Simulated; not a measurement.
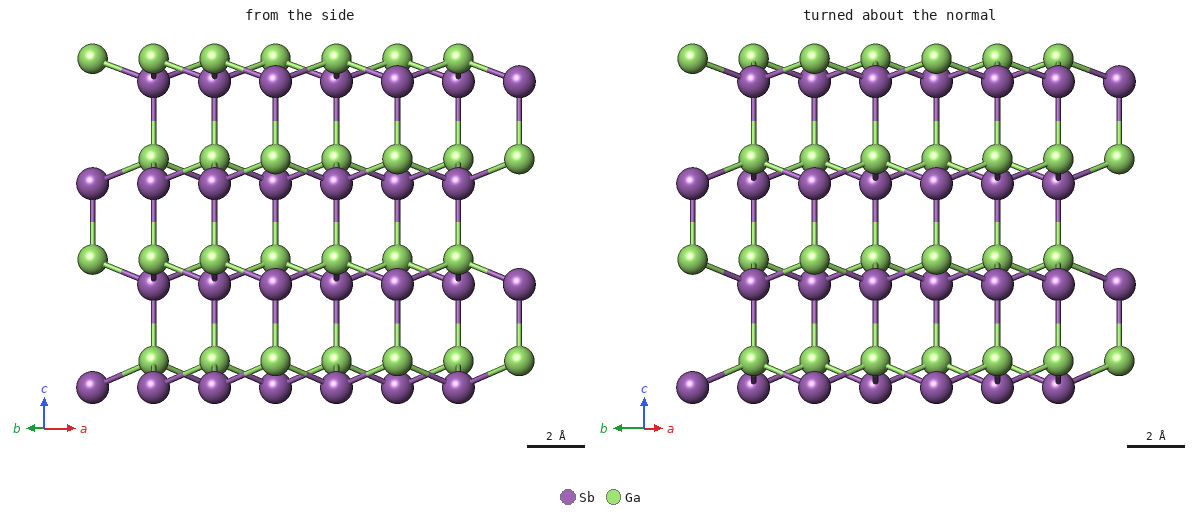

A ball-and-stick picture of a periodic slab, seen from the side and turned about the normal. The surface normal points up in side views; the vacuum is left out. 3×3 cells are drawn in the plane, with atoms at the edges repeated.

The cell holds 4 Ga, 4 Sb. The slab was cut from bulk GaSb (P6_3mc).

What is exposed at the top and at the bottom?

The top face ends in Ga, the bottom face in Sb. The faces differ, so the slab can carry a dipole.

How far apart are the outermost atoms along the normal?

About 12 Å from the lowest to the highest atom.

Give the sequence of planes from the top.

Eight planes: Ga / Sb / Ga / Sb / Ga / Sb / Ga / Sb.

On which plane does the slab lie?

(0 0 1).

Method used: DFT PBEsol, scalar-relativistic, plane waves, PAW. It ran with plane waves up to 420 eV, k-grid 9×9×1, Gaussian smearing of 0.1 eV, no spin polarisation.

What work functions does the calculation give?

3.76 eV at the top and 5.40 eV at the bottom.

Provenance: a structure based on an entry of the Materials Project, from which, or from its relaxed cell, a slab was cut. The atoms were relaxed in a fixed cell with DFT PBEsol, scalar-relativistic, plane waves, PAW.

Cost: the PBEsol relaxation behind this (8 atoms in its input) took 2.3 min of wall time on one thread of Intel Xeon Platinum 8488C (Sapphire Rapids), with a peak memory of 0.76 GiB. Launch command: `dft run input.yaml --threads 1 --pin off --max-ram 2560MiB --backend cpu --events-out ev --progress --plain --runs-dir out`. The host was shared, so the time is rough. The program was a development build.
